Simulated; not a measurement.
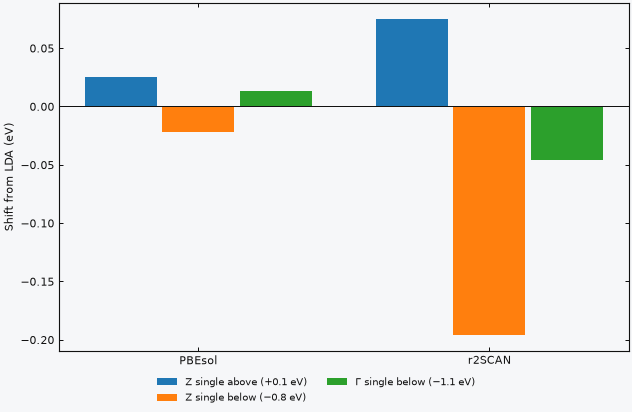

Levels near the Fermi level of TiAg, space group P4/nmm, 4 atoms in the cell (a = 2.904 Å, c = 8.133 Å (tetragonal axes)), a metal, by three methods on one cell, as shifts from LDA. Each level is counted from the Fermi level of its run and named by k point, degeneracy (spin aside) and side; the legend gives its LDA energy. The cell is at −8 GPa in LDA.

### Which method departs most from LDA, and how?

r2SCAN: it moves Z single above by +0.08 eV, Z single below by −0.20 eV and Γ single below by −0.05 eV. At these levels the other method stays within 0.02 eV of LDA.

| method | Z single above (eV) | Z single below (eV) | Γ single below (eV) |
| --- | --- | --- | --- |
| LDA | 0.12 | −0.76 | −1.06 |
| PBEsol | 0.14 | −0.78 | −1.05 |
| r2SCAN | 0.20 | −0.95 | −1.11 |

Settings. LDA: all-electron LAPW, 9×9×4 k mesh, Fermi-Dirac smearing of 0.05 eV. PBEsol: all-electron LAPW, 9×9×4 k mesh, Fermi-Dirac smearing of 0.05 eV. r2SCAN: all-electron LAPW, 9×9×4 k mesh, Fermi-Dirac smearing of 0.05 eV. No run carries moments or holds spin-orbit coupling.

The cell comes from a database of computed structures, and whether it is the stable form of this composition wasn't checked. The Fermi levels are those of this mesh and smearing.

Wall times with 4 atoms in the input: LDA band structure, 22 s; PBEsol band structure, 22 s; r2SCAN band structure, 27 s. They ran on 2 threads of Arm Neoverse V2. Launch command: `dft run input.yaml --threads 2 --pin off --max-ram 8192MiB --backend cpu --events-out ev --progress --plain --runs-dir out`. The times give a sense of scale, and aren't a controlled comparison. The hosts were shared, and the program was a development build.
